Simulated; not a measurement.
W

The calculation's input:

```
crystal:
  lattice:
    - [-1.5928244114, 1.5928244114, 1.5928244114]
    - [1.5928244114, -1.5928244114, 1.5928244114]
    - [1.5928244114, 1.5928244114, -1.5928244114]
  atoms:
    - { symbol: W, position: [0.0, 0.0, 0.0] }
hamiltonian:
  xc: blyp
  pseudopotentials: { kind: paw }
  dispersion: d4
kpoints:
  mp_grid: { grid: [12, 12, 12] }
scf:
  occupations: { method: fermi_dirac, width: 0.05 }
output:
  forces: true
  stress: true
  eigenvalues: true
  write_density: true
  write_potential: true
  elf: true
  volumetric_format: npy
```

Run with:

```sh
dft run input.yaml --threads 2 --pin off --max-ram 5120MiB --backend cpu --events-out ev --progress --plain --runs-dir out
```

Below, planes, directions and counts refer to the conventional cell (a = 3.19 Å, b = 3.19 Å, c = 3.19 Å, α = 90.00°, β = 90.00°, γ = 90.00°).

Space group Im-3m; computed pressure about −4 GPa in this cell.

Level of theory: Kohn-Sham DFT of a periodic cell, BLYP with D4, built-in PAW.

> Predict the valence pseudo-density and electron localisation function between the atoms.

W–W (2.76 Å): the density is about 0.4 e/Å³ at the midpoint; the ELF is about 0.40 at the midpoint.

> Does the calculation make it a metal, or give it a gap?

It has no gap at the Fermi level at this level of theory.

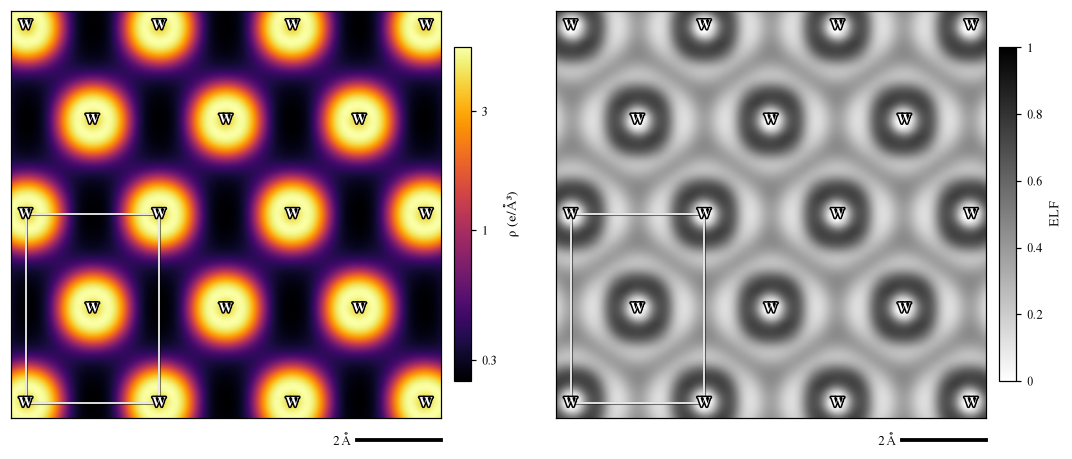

Computed valence pseudo-density and electron localisation function on the (011̄) plane of the conventional cell, in this order. 

In a PAW calculation such maps are meaningful between the atoms, not at the nuclei.

Cost: the BLYP+D4 single point behind this took 0.93 s of wall time on 2 threads of Arm Neoverse V1, with a peak memory of 0.27 GiB. The host was shared, so the time is rough. The program was a development build.
